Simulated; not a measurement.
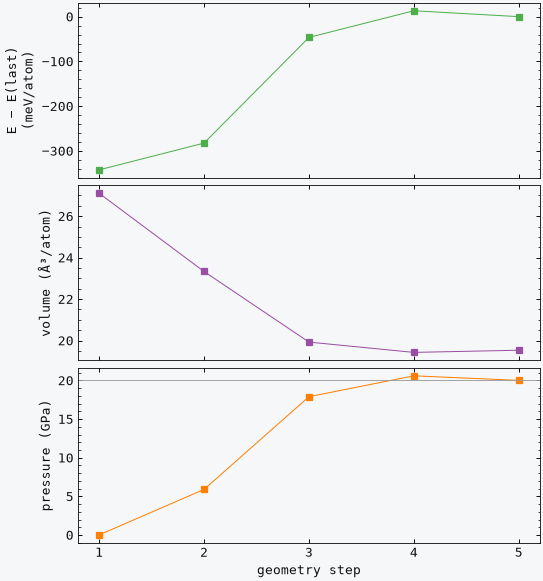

History of a geometry optimisation. RbCl (Pm-3m, 2 atoms in the cell); DFT LDA, scalar-relativistic, plane waves, PAW; cutoff 420 eV, 6×6×6 k-mesh, fixed occupations. Atoms and cell relax. A closing SCF on a freshly chosen basis isn't drawn.

The optimisation met its thresholds at geometry 5, counting the start as the first. The energy of the last step lies about 340 meV/atom above the first, with a rise at steps 2, 3 and 4. The target is 20 GPa, so the enthalpy and not the energy is minimised. All forces vanish by symmetry, so only the cell moves. The volume shrinks from 27.1 to 19.5 Å³ per atom (−28 %), as the pressure goes from 0.0078 GPa to about 20 GPa.

Run time: the LDA cell relaxation behind this (2 atoms in its input) took 4.5 s of wall time on one thread (processor not recorded). The program was a development build.
